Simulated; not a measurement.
# NiH: the cost of one run

Method: DFT PBE, scalar-relativistic, plane waves, PAW.

4 further runs of the same task are left out: 4 set aside as unsound or not needed.

**1. The system as given**

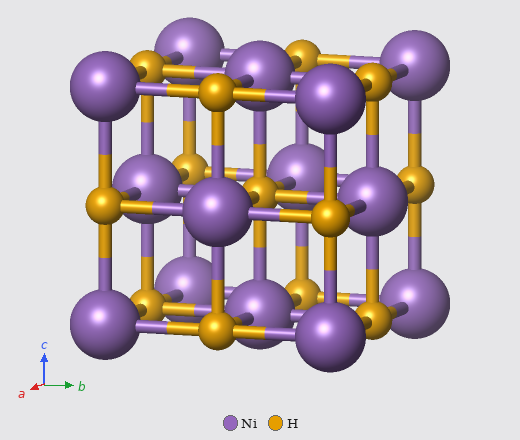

The starting structure, seen slightly off an axis (nickel purple, hydrogen amber). Atoms on the faces are drawn again on the opposite ones. The cell drawn here is the conventional one.

Structure file:

```
Ni H
1.0
     0.00000    1.83867    1.83867
     1.83867    0.00000    1.83867
     1.83867    1.83867    0.00000
Ni H
1 1
Direct
  0.00000 0.00000 0.00000
  0.50000 0.50000 0.50000
```

Source of the structure: the Materials Project (structure only).

(A quick probe on a coarse mesh, which set the mesh and smearing, is not shown.)

**3. A loose first relaxation**

Contents of input.yaml:

```yaml
crystal:
  lattice:
    - [0.0, 1.8386712457, 1.8386712457]
    - [1.8386712457, 0.0, 1.8386712457]
    - [1.8386712457, 1.8386712457, 0.0]
  atoms:
    - { symbol: Ni, position: [0.0, 0.0, 0.0] }
    - { symbol: H, position: [0.5, 0.5, 0.5] }
basis:
  ecutwfc: 420
kpoints:
  mp_grid: { grid: [10, 10, 10] }
hamiltonian:
  xc: pbe
scf:
  occupations: { method: gaussian, width: 0.1 }
output:
  forces: true
  stress: true
  eigenvalues: true
relax:
  adjacent_minimum: "off"
  f_tol: 0.05
  max_steps: 70
  cell: { stress_tol: 0.5 }
```

Run with:

```console
$ dft run input.yaml --threads 2 --pin off --max-ram 5120MiB --backend cpu --events-out ev --progress --plain --runs-dir out
```

What time and memory should one allow on 2 threads of Arm Neoverse V1, shared host?

About 2 s, with a peak of 0.27 GiB.
